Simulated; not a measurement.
## Ca13F24: single-point calculation (part 1 of 2)

The run: single-point calculation of Ca13F24 (slab, 37 atoms in the cell). Method and program: DFT PBEsol, scalar-relativistic, plane waves, PAW, no spin polarisation.

The structure derives from an entry of the Crystallography Open Database. It belongs to a series of runs on one base structure; here: (2 2 1) slab cut from the bulk. Figures and captions count atoms from 1; the log counts them from 0 in places.

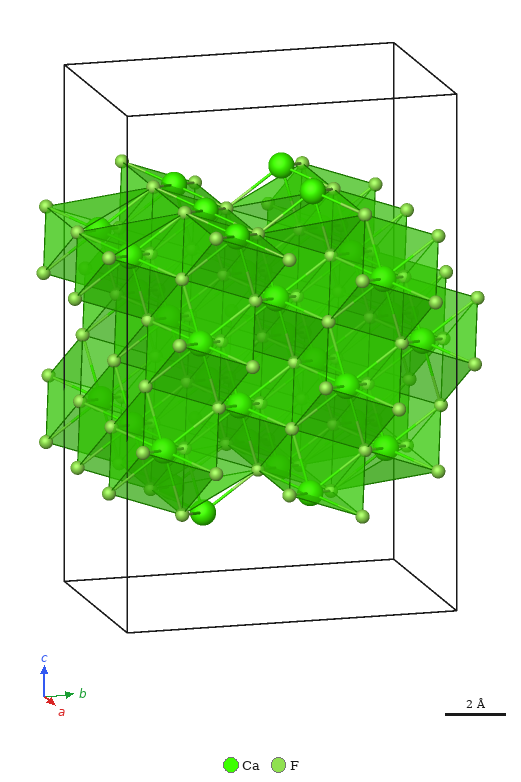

The structure as given in the input (polyhedral view of the 2 × 1 repeat of the cell, with the vacuum cut short, seen slightly off an axis; polyhedra are completed across the faces of the cell). An atom can appear more than once, as a periodic image.

## Summary

- outcome: converged
- electrons treated: 298
- free energy: −42600.1329 eV
- work function, top face: 3.06 eV
- work function, bottom face: 3.06 eV
- Fermi energy: 2.293 eV
- gap on the k-point mesh: none (metallic)
- work function (upper face): 3.06 eV
- largest force (length of the vector): 1.271 eV/Å
- hardware: 4 threads of Arm Neoverse V1, 24 GiB of memory available, shared host
- wall time: 2.5 min (CPU time 9.4 min)
- peak memory: 4.1 GiB

## Remarks

Warnings of the run: the exchange-correlation potential is rough where the density is thin.

## Input
```yaml
crystal:
  lattice:
    - [3.8330589181, 0.0, 0.0]
    - [0.0, 11.4991767543, 0.0]
    - [0.0, 0.0, 25.8415278147]
  atoms:
    - { symbol: Ca, position: [0.5, 0.2777777778, 0.2902305179] }
    - { symbol: F, position: [0.5, 0.6666666667, 0.307711308] }
    - { symbol: F, position: [0.0, 0.1666666667, 0.307711308] }
    - { symbol: Ca, position: [0.0, 0.5555555556, 0.3251920982] }
    - { symbol: F, position: [0.0, 0.9444444444, 0.3426728884] }
    - { symbol: F, position: [0.5, 0.4444444444, 0.3426728884] }
    - { symbol: Ca, position: [0.5, 0.8333333333, 0.3601536786] }
    - { symbol: F, position: [0.5, 0.2222222222, 0.3776344688] }
    - { symbol: F, position: [0.0, 0.7222222222, 0.3776344688] }
    - { symbol: Ca, position: [0.0, 0.1111111111, 0.3951152589] }
    - { symbol: F, position: [0.0, 0.5, 0.4125960491] }
    - { symbol: F, position: [0.5, 0.0, 0.4125960491] }
    - { symbol: Ca, position: [0.5, 0.3888888889, 0.4300768393] }
    - { symbol: F, position: [0.5, 0.7777777778, 0.4475576295] }
    - { symbol: F, position: [0.0, 0.2777777778, 0.4475576295] }
    - { symbol: Ca, position: [0.0, 0.6666666667, 0.4650384196] }
    - { symbol: F, position: [0.0, 0.0555555556, 0.4825192098] }
    - { symbol: F, position: [0.5, 0.5555555556, 0.4825192098] }
    - { symbol: Ca, position: [0.5, 0.9444444444, 0.5] }
    - { symbol: F, position: [0.5, 0.3333333333, 0.5174807902] }
    - { symbol: F, position: [0.0, 0.8333333333, 0.5174807902] }
    - { symbol: Ca, position: [0.0, 0.2222222222, 0.5349615804] }
    - { symbol: F, position: [0.0, 0.6111111111, 0.5524423705] }
    - { symbol: F, position: [0.5, 0.1111111111, 0.5524423705] }
    - { symbol: Ca, position: [0.5, 0.5, 0.5699231607] }
    - { symbol: F, position: [0.5, 0.8888888889, 0.5874039509] }
    - { symbol: F, position: [0.0, 0.3888888889, 0.5874039509] }
    - { symbol: Ca, position: [0.0, 0.7777777778, 0.6048847411] }
    - { symbol: F, position: [0.0, 0.1666666667, 0.6223655312] }
    - { symbol: F, position: [0.5, 0.6666666667, 0.6223655312] }
    - { symbol: Ca, position: [0.5, 0.0555555556, 0.6398463214] }
    - { symbol: F, position: [0.5, 0.4444444444, 0.6573271116] }
    - { symbol: F, position: [0.0, 0.9444444444, 0.6573271116] }
    - { symbol: Ca, position: [0.0, 0.3333333333, 0.6748079018] }
    - { symbol: F, position: [0.0, 0.7222222222, 0.692288692] }
    - { symbol: F, position: [0.5, 0.2222222222, 0.692288692] }
    - { symbol: Ca, position: [0.5, 0.6111111111, 0.7097694821] }
basis:
  ecutwfc: 420
kpoints:
  mp_grid: { grid: [7, 3, 1] }
hamiltonian:
  xc: pbesol
scf:
  occupations: { method: gaussian, width: 0.05 }
output:
  forces: true
  stress: true
  eigenvalues: true
  write_density: true
  write_potential: true
  elf: true
  volumetric_format: npy
efield:
  axis: 3
  dipole_correction: true
  ramp_width: 0.04
```

Command:
```bash
dft run input.yaml --threads 4 --pin off --max-ram 10240MiB --backend cpu --events-out ev --progress --plain --runs-dir out
```

## Log
```
Engine: dft, aarch64-unknown-linux-gnu
Pseudopotentials: kind: paw
Pseudopotential: Ca, paw, valence charge 10, recommended cutoff 420 eV (normal), Ca.paw
Pseudopotential: F, paw, valence charge 7, recommended cutoff 420 eV (normal), F.paw
Functional definition: PBEsol
  exchange = pbesol_x
  correlation = pbesol_c
Crystal: 37 atoms, lattice volume = 1139.018 Å³
Basis set: ecut = 420 eV, 22233 PW (Γ), exchange–correlation on 54×160×360 points (8 copies of the dense FFT grid, shifted against one another)
Bands: 186, of which v1, the nominal top of the filled ones, is band 149 counted from 1 (148 counted from 0)
Symmetry: 2 space group operations
k-points: 8 of 21 (time reversal used)
Non-local potential: Ca, projectors of the file, l = 0: 3, l = 1: 2, l = 2: 2
Non-local potential: F, projectors of the file, l = 0: 2, l = 1: 2, l = 2: 1
PAW form: soft (Blöchl's): semilocal exchange-correlation on the pseudo side does not see the compensation charge
PAW frozen core: Ca, regenerated for the run's functional, and the local potential with it (the file was generated under x = pbe(κ = 0.804, μ = 0.2195149727645171), c = pbe(β = 0.06672455060314922))
PAW frozen core: F, regenerated for the run's functional, and the local potential with it (the file was generated under x = pbe(κ = 0.804, μ = 0.2195149727645171), c = pbe(β = 0.06672455060314922))
PAW one-centre angular grid: Ca, 110 points (default); XC on 64 Gauss nodes
PAW one-centre angular grid: F, 110 points (default); XC on 64 Gauss nodes
Initial density: superposition of atomic densities (neutral atoms: chi_scale 0, normalization atom), corrected by the library's trained network
Initial wavefunctions: pseudopotential atomic-orbital guess
Functional: x = pbesol(κ = 0.804, μ = 0.12345679012345678), c = pbesol(β = 0.046)
SCF iter   1: F=—  HF=-42600.439269 eV  |F-HF|=—  |Δ(HF+E_count)|=         —  Δρ=9.78e-3  dr2=9.95e-1  ethr=1.77e-3  p=0.000 e·Å  D=1.02e-12 V/Å  ΔV_dip=-0.00 eV  dr2_dipole=1.10e-7  V_vac-E_F(+/−)=3.07/3.07 eV  ⟨swp⟩=10.0  Hψ=7964  notcnv=0  defer=213
efield: sawtooth ramp at fractional position 0.9800 (placed from the atoms, in the widest stretch of the axis that holds none; the zero of the levels goes with the place), width 0.0400; the density the first Hamiltonian is built on has a dipole p = 0.000 e·Å; the dipole correction subtracts the counter field D = 1.02e-12 V/Å, which shifts the + side's vacuum level by -0.00 eV against the − side's; the planar-averaged density in the ramp window peaks in size at 1.3e-5 e/Å³
preconditioner: auto → LDOS  [insulator: Δε(μ)=0.426 eV  Ē_g=17.004 eV  σ=0.050 eV  W_gap=0.73  n_scr=196 (ndim 8)  ℏωp=18.1 eV  f_vac=0.531  D(μ)=10.26/eV (n_scr^D=38)  ε∞_Penn≈2.1  β→1.0]
SCF iter   2: F=—  HF=-42600.777823 eV  |F-HF|=—  |Δ(HF+E_count)|=   3.39e-1  Δρ=1.75e-2  dr2=2.20e0  ethr=3.34e-4  p=-0.000 e·Å  D=-4.13e-6 V/Å  ΔV_dip=0.00 eV  dr2_dipole=1.74e-5  V_vac-E_F(+/−)=3.09/3.09 eV  ⟨swp⟩=3.1  Hψ=2883  notcnv=0  defer=250  recentre
SCF iter   3: F=—  HF=-42600.151397 eV  |F-HF|=—  |Δ(HF+E_count)|=   6.26e-1  Δρ=2.22e-3  dr2=7.42e-2  ethr=3.34e-4  p=0.000 e·Å  D=9.11e-6 V/Å  ΔV_dip=-0.00 eV  dr2_dipole=1.83e-6  V_vac-E_F(+/−)=3.09/3.09 eV  ⟨swp⟩=2.1  Hψ=2653  notcnv=0  defer=250
SCF iter   4: F=—  HF=-42600.136015 eV  |F-HF|=—  |Δ(HF+E_count)|=   1.54e-2  Δρ=1.02e-3  dr2=2.18e-2  ethr=2.49e-5  p=0.000 e·Å  D=7.91e-6 V/Å  ΔV_dip=-0.00 eV  dr2_dipole=3.03e-6  V_vac-E_F(+/−)=3.10/3.10 eV  ⟨swp⟩=2.0  Hψ=2304  notcnv=0  defer=250
SCF iter   5: F=—  HF=-42600.133617 eV  |F-HF|=—  |Δ(HF+E_count)|=   2.40e-3  Δρ=6.88e-4  dr2=7.33e-3  ethr=7.31e-6  p=0.000 e·Å  D=2.52e-6 V/Å  ΔV_dip=-0.00 eV  dr2_dipole=5.52e-7  V_vac-E_F(+/−)=3.10/3.10 eV  ⟨swp⟩=2.0  Hψ=2137  notcnv=0  defer=250
SCF iter   6: F=—  HF=-42600.133480 eV  |F-HF|=—  |Δ(HF+E_count)|=   1.37e-4  Δρ=3.95e-4  dr2=2.35e-3  ethr=2.46e-6  p=0.000 e·Å  D=2.65e-6 V/Å  ΔV_dip=-0.00 eV  dr2_dipole=2.71e-6  V_vac-E_F(+/−)=3.09/3.09 eV  ⟨swp⟩=2.0  Hψ=2317  notcnv=0  defer=250
SCF iter   7: F=—  HF=-42600.133682 eV  |F-HF|=—  |Δ(HF+E_count)|=   2.03e-4  Δρ=2.26e-4  dr2=8.91e-4  ethr=7.88e-7  p=0.000 e·Å  D=5.65e-6 V/Å  ΔV_dip=-0.00 eV  dr2_dipole=8.66e-7  V_vac-E_F(+/−)=3.08/3.08 eV  ⟨swp⟩=2.0  Hψ=2271  notcnv=0  defer=250
SCF iter   8: F=—  HF=-42600.133723 eV  |F-HF|=—  |Δ(HF+E_count)|=   4.09e-5  Δρ=1.36e-4  dr2=4.02e-4  ethr=2.99e-7  p=0.000 e·Å  D=7.29e-6 V/Å  ΔV_dip=-0.00 eV  dr2_dipole=1.37e-8  V_vac-E_F(+/−)=3.07/3.07 eV  ⟨swp⟩=2.0  Hψ=2154  notcnv=0  defer=250
SCF iter   9: F=—  HF=-42600.133774 eV  |F-HF|=—  |Δ(HF+E_count)|=   5.09e-5  Δρ=1.19e-4  dr2=2.46e-4  ethr=1.35e-7  p=0.000 e·Å  D=5.65e-6 V/Å  ΔV_dip=-0.00 eV  dr2_dipole=1.01e-7  V_vac-E_F(+/−)=3.06/3.06 eV  ⟨swp⟩=2.0  Hψ=2271  notcnv=0  defer=250
SCF iter  10: F=—  HF=-42600.133761 eV  |F-HF|=—  |Δ(HF+E_count)|=   1.30e-5  Δρ=7.23e-5  dr2=1.25e-4  ethr=8.26e-8  p=0.000 e·Å  D=3.80e-6 V/Å  ΔV_dip=-0.00 eV  dr2_dipole=1.94e-7  V_vac-E_F(+/−)=3.06/3.06 eV  ⟨swp⟩=2.0  Hψ=2230  notcnv=0  defer=250
SCF iter  11: F=—  HF=-42600.133766 eV  |F-HF|=—  |Δ(HF+E_count)|=   4.67e-6  Δρ=4.60e-5  dr2=4.88e-5  ethr=4.18e-8  p=0.000 e·Å  D=3.59e-7 V/Å  ΔV_dip=-0.00 eV  dr2_dipole=9.07e-8  V_vac-E_F(+/−)=3.05/3.05 eV  ⟨swp⟩=2.0  Hψ=1929  notcnv=0  defer=250
SCF iter  12: F=—  HF=-42600.132894 eV  |F-HF|=—  |Δ(HF+E_count)|=   8.72e-4  Δρ=4.09e-5  dr2=2.59e-5  ethr=1.64e-8  p=-0.000 e·Å  D=-1.68e-6 V/Å  ΔV_dip=0.00 eV  dr2_dipole=2.33e-9  V_vac-E_F(+/−)=3.05/3.05 eV  ⟨swp⟩=2.0  Hψ=1910  notcnv=0  defer=250
SCF iter  13: F=—  HF=-42600.132897 eV  |F-HF|=—  |Δ(HF+E_count)|=   2.84e-6  Δρ=2.53e-5  dr2=8.97e-6  ethr=8.69e-9  p=-0.000 e·Å  D=-2.18e-6 V/Å  ΔV_dip=0.00 eV  dr2_dipole=5.35e-8  V_vac-E_F(+/−)=3.05/3.05 eV  ⟨swp⟩=2.0  Hψ=2306  notcnv=0  defer=250
SCF iter  14: F=—  HF=-42600.132900 eV  |F-HF|=—  |Δ(HF+E_count)|=   2.42e-6  Δρ=1.50e-5  dr2=2.88e-6  ethr=3.01e-9  p=-0.000 e·Å  D=-1.40e-6 V/Å  ΔV_dip=0.00 eV  dr2_dipole=4.52e-8  V_vac-E_F(+/−)=3.05/3.05 eV  ⟨swp⟩=2.0  Hψ=2250  notcnv=0  defer=250
SCF iter  15: F=—  HF=-42600.132901 eV  |F-HF|=—  |Δ(HF+E_count)|=   1.02e-6  Δρ=9.76e-6  dr2=1.20e-6  ethr=9.66e-10  p=-0.000 e·Å  D=-4.49e-7 V/Å  ΔV_dip=0.00 eV  dr2_dipole=1.28e-8  V_vac-E_F(+/−)=3.05/3.05 eV  ⟨swp⟩=2.0  Hψ=2287  notcnv=0  defer=250
SCF iter  16: F=—  HF=-42600.132901 eV  |F-HF|=—  |Δ(HF+E_count)|=   3.87e-7  Δρ=3.78e-6  dr2=2.77e-7  ethr=4.04e-10  p=0.000 e·Å  D=1.74e-7 V/Å  ΔV_dip=-0.00 eV  dr2_dipole=9.88e-10  V_vac-E_F(+/−)=3.05/3.06 eV  ⟨swp⟩=2.0  Hψ=2279  notcnv=0  defer=250
SCF iter  17: F=—  HF=-42600.132901 eV  |F-HF|=—  |Δ(HF+E_count)|=   2.20e-7  Δρ=2.86e-6  dr2=1.10e-7  ethr=9.30e-11  p=0.000 e·Å  D=3.50e-7 V/Å  ΔV_dip=-0.00 eV  dr2_dipole=4.40e-11  V_vac-E_F(+/−)=3.06/3.06 eV  ⟨swp⟩=2.4  Hψ=2301  notcnv=0  defer=250
SCF iter  18: F=-42600.132901 eV  HF=-42600.132901 eV  |F-HF|=1.82e-9  |Δ(HF+E_count)|=   5.76e-8  Δρ=2.01e-6  dr2=5.34e-8  ethr=3.36e-11  p=0.000 e·Å  D=2.96e-7 V/Å  ΔV_dip=-0.00 eV  dr2_dipole=1.68e-10  V_vac-E_F(+/−)=3.06/3.06 eV  ⟨swp⟩=30.1  Hψ=15262  notcnv=0
SCF 1 converged in 18 iterations: F = -42600.132901 eV  dr2 = 5.34e-8
  greatest PAW one-centre occupation: 0.996 electrons in one spin orbital (limit 2), on the Ca atom at site 36 (counted from 0), in its partial waves of l = 0
```

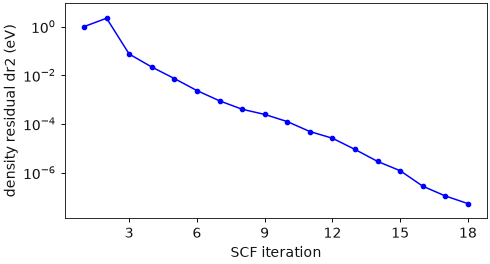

Convergence of the self-consistent field: density residual dr2 against the SCF iteration. The residual comes down, with one marked jump up, by a factor of about 2, at step 2.

```
WARN: The output density's exchange-correlation potential varies sharply where the density is thin. Do not read a vacuum level from v_tot or v_xc, or from such a field of the output density. On a cell that repeats whose density bears no net charge and no dipole along the vacuum's axis use v_es (v_loc + v_h of the components); under efield.dipole_correction with no amplitude use v_es + v_field, which holds any external_charges[].barrier, or the levels of the report's work_function block, which leave it out; under a non-zero efield.amplitude the vacuum is tilted and has no level; on a cell that repeats and bears such a dipole with no correction it is tilted too, and efield.dipole_correction with no amplitude gives each side of its ramp a level where efield: is served; in a cell that repeats whose density bears a net charge (total_charge, or a fill off its count) it is curved and has none; of a slab under crystal.periodic whose density bears no net charge use v_es, which has a level on each side, short of where the two are joined; of another it falls or rises all the way out and has none; of a slab beside external_charges read slab_vacuum_level instead, which it has where they leave it neutral. The grid or the basis barely resolves most such structure, and the values can differ between equally converged runs; as a rule a tighter scf.convergence.dr2_threshold does not remove it. Where the density itself ripples (under the LDA too) a higher basis.ecutwfc lessens it. The files hold the spikes' plane waves up to the density's cutoff. Files: v_tot_of_output_density and the like, and their columns of v_z.tsv (output.write_potential); v_xc_of_output_density and the like, and their columns of v_comp_z.tsv (output.write_potential_components). Measured: with its Gaussian average of σ = 0.25 Å subtracted twice, the exchange-correlation potential is over 0.1 eV at 3090 of the grid points where the equally averaged density (valence and model cores) is under 1e-3 e/Å³, and 1.04 eV at the most among them, at an averaged density of 9.2e-7 e/Å³. The input density's (outcome.potential() and, of a run that writes arrays, v_tot and v_xc) is over 0.1 eV, so measured, at 2106 points of its own thin density, 1.15 eV at the most. See output.write_potential in the manual, Limitations
SCF converged after 18 iterations
Free energy (F): -42600.132901 eV
Harris-Foulkes:  -42600.132901 eV  (|F-HF|=1.82e-9)
Internal energy: -42600.120080 eV  (E = F + TS)
E sigma→0 (E₀):  -42600.126491 eV
Entropy (-TS):   -0.012821 eV (-0.347 meV/atom)
Fermi energy:    2.293232 eV
Dipole field:    D = -0.000007 V/Å  (p = -0.000044 e·Å, saw-weighted, corrected)
Work function:   Φ+ = 3.0556 eV   Φ− = 3.0556 eV
Levels:          The Fermi level and band energies are counted from a zero that moves with the ramp; work functions are not
--- Per-component energies (eV) ---
  E_band       = -4260.716868
  E_kinetic    = 8573.322677
  E_local      = -272844.653811  (includes V_loc(G=0)·N_el)
  E_nonlocal   = 2606.170275
  E_hartree    = 132245.823086
  E_xc         = -3665.837681
  E_vxc        = -4665.010625  (∫ρ·V_xc dr)
  E_paw        = -15525.873214  (= ΣΔE_a)
  E_vpaw       = -2422.245697  (= ΣTr[D̂ρ^β])
  E_aug_tail   = 0.048476  (compensation charges beyond the density's cutoff)
  E_efield     = 0.000000  (sawtooth field / dipole correction)
  E_vefield    = 0.000000  (∫n·V_field dr)
  E_ewald      = 106008.317163
  E_core_change = 2.562949  (= ΣΔE_core)
  E_smearing   = -0.012821  (= −TS)
  E_closure    = 0.000000  (closes the sum)
  Σ components = -42600.132901   (vs F -42600.132901, Δ=0.00e0)
--- Forces (eV/Å), atoms counted from 1 ---
  atom   1  Ca    -0.00000000    -0.81435977     0.97577862
  atom   2  F     -0.00000000    -0.21060050     0.02792149
  atom   3  F      0.00000000     0.99444363    -0.50909758
  atom   4  Ca     0.00000000     1.02090057     0.31618649
  atom   5  F     -0.00000000    -0.49061108     0.13997169
  atom   6  F     -0.00000000    -0.38920569    -0.46541223
  atom   7  Ca     0.00000000     0.32034296     0.01211712
  atom   8  F      0.00000000     0.28277728    -0.19659255
  atom   9  F     -0.00000000    -0.23927509     0.02840723
  atom  10  Ca    -0.00000000    -0.52306173    -0.41858400
  atom  11  F     -0.00000000    -0.03102112    -0.22058014
  atom  12  F      0.00000000     0.02736547     0.12882260
  atom  13  Ca    -0.00000000    -0.14967339     0.24460841
  atom  14  F     -0.00000000    -0.06421909    -0.05833196
  atom  15  F      0.00000000     0.12265298     0.00986953
  atom  16  Ca     0.00000000     0.20756140     0.02025112
  atom  17  F      0.00000000     0.06141492     0.06165295
  atom  18  F     -0.00000000    -0.06164160    -0.01018140
  atom  19  Ca     0.00000000     0.00000058    -0.00000042
  atom  20  F      0.00000000     0.06164153     0.01018078
  atom  21  F     -0.00000000    -0.06141548    -0.06165246
  atom  22  Ca    -0.00000000    -0.20756092    -0.02025050
  atom  23  F     -0.00000000    -0.12265175    -0.00986925
  atom  24  F      0.00000000     0.06421914     0.05833221
  atom  25  Ca     0.00000000     0.14967084    -0.24460711
  atom  26  F     -0.00000000    -0.02736597    -0.12882200
  atom  27  F      0.00000000     0.03102160     0.22057873
  atom  28  Ca     0.00000000     0.52306171     0.41858205
  atom  29  F      0.00000000     0.23927266    -0.02840800
  atom  30  F     -0.00000000    -0.28277655     0.19659485
  atom  31  Ca    -0.00000000    -0.32033952    -0.01211788
  atom  32  F      0.00000000     0.38920862     0.46541223
  atom  33  F      0.00000000     0.49060977    -0.13997054
  atom  34  Ca    -0.00000000    -1.02089601    -0.31618260
  atom  35  F     -0.00000000    -0.99444173     0.50909765
  atom  36  F      0.00000000     0.21059833    -0.02792133
  atom  37  Ca     0.00000000     0.81435083    -0.97577453
  max |Σ_I F_I| component: 9.28e-6 eV/Å
--- Stress (GPa, compression-positive) ---
       -1.405433      -0.000000      -0.000000
       -0.000000      -0.683073      -0.106975
       -0.000000      -0.106975      -0.449092
  P = ⅓ Tr σ = -0.8459 GPa (-8.459 kbar)
--- Band table (eV; the first three rows and the last of 8) ---
```
